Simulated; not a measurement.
# K2Ga3: a trial structure relaxed

Where does K2Ga3 go from the start given, structure listed in a database for this formula (I4/mmm, No. 139)?

Method: DFT PBE, scalar-relativistic, plane waves, PAW.

## Step 1: The system as given

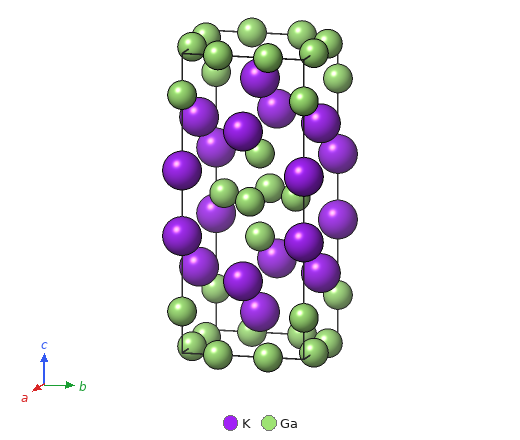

The starting structure, seen slightly off an axis (potassium purple, gallium green). Atoms on the faces are drawn again on the opposite ones. The cell drawn here is the conventional one.

Coordinates:

```
K Ga
1.0
    -3.04654    3.04654    7.34437
     3.04654   -3.04654    7.34437
     3.04654    3.04654   -7.34437
K Ga
4 6
Direct
  0.39056 0.39056 0.00000
  0.75000 0.25000 0.50000
  0.60944 0.60944 0.00000
  0.25000 0.75000 0.50000
  0.29447 0.00000 0.29447
  0.13856 0.13856 0.00000
  0.00000 0.29447 0.29447
  0.70553 0.00000 0.70553
  0.86144 0.86144 0.00000
  0.00000 0.70553 0.70553
```

## Step 2: Probe: one point at the start

input.yaml reads:

```yaml
crystal:
  lattice:
    - [-3.0465356094, 3.0465356094, 7.3443691141]
    - [3.0465356094, -3.0465356094, 7.3443691141]
    - [3.0465356094, 3.0465356094, -7.3443691141]
  atoms:
    - { symbol: K, position: [0.39056346, 0.39056346, 0.0] }
    - { symbol: K, position: [0.75, 0.25, 0.5] }
    - { symbol: K, position: [0.60943654, 0.60943654, 0.0] }
    - { symbol: K, position: [0.25, 0.75, 0.5] }
    - { symbol: Ga, position: [0.29446598, 0.0, 0.29446598] }
    - { symbol: Ga, position: [0.13855778, 0.13855778, 0.0] }
    - { symbol: Ga, position: [0.0, 0.29446598, 0.29446598] }
    - { symbol: Ga, position: [0.70553402, 0.0, 0.70553402] }
    - { symbol: Ga, position: [0.86144222, 0.86144222, 0.0] }
    - { symbol: Ga, position: [0.0, 0.70553402, 0.70553402] }
basis:
  ecutwfc: 420
kpoints:
  mp_grid: { grid: [4, 4, 4] }
hamiltonian:
  xc: pbe
scf:
  occupations: { method: gaussian, width: 0.1 }
  lower_state_search: "off"
output:
  forces: true
  stress: true
  eigenvalues: true
```

Run with:

```console
$ dft run input.yaml --threads 1 --pin off --max-ram 2560MiB --backend cpu --events-out ev --progress --plain --runs-dir out
```

The log of the run, cut to the lines that bear on the results:

```text
[...]
SCF converged after 7 iterations
Free energy (F): -28850.716104 eV
[...]
E sigma→0 (E₀):  -28850.716086 eV
Entropy (-TS):   -0.000037 eV (-0.004 meV/atom)
Fermi energy:    6.742636 eV
[...]
--- Forces (eV/Å), atoms counted from 1 ---
  atom   1  K     -0.00000000    -0.00000000    -0.04248914
  atom   2  K      0.00000000    -0.00000000     0.00000000
  atom   3  K     -0.00000000     0.00000000     0.04248914
  atom   4  K      0.00000000     0.00000000     0.00000000
  atom   5  Ga     0.00000000     0.25547354     0.00000000
  atom   6  Ga     0.00000000    -0.00000000     0.33566056
  atom   7  Ga     0.25547354    -0.00000000     0.00000000
  atom   8  Ga     0.00000000    -0.25547354     0.00000000
[...]
--- Stress (GPa, compression-positive) ---
        1.296316       0.000000       0.000000
        0.000000       1.296316       0.000000
        0.000000      -0.000000       1.447989
  P = ⅓ Tr σ = 1.3469 GPa (13.469 kbar)
--- Band table (eV; the first three rows and the last of 13) ---
[...]
```

Run time: 22 s. Hardware: 1 thread of Arm Neoverse V1, shared host; peak memory 0.63 GiB.

From the probe: pressure 1.3 GPa, largest force 0.34 eV/Å, gap on this mesh 0.42 eV. The gap decides the next run's mesh: 8×8×8 points and a smearing of 0.02 eV.

(Continued in part 2 of 2.)
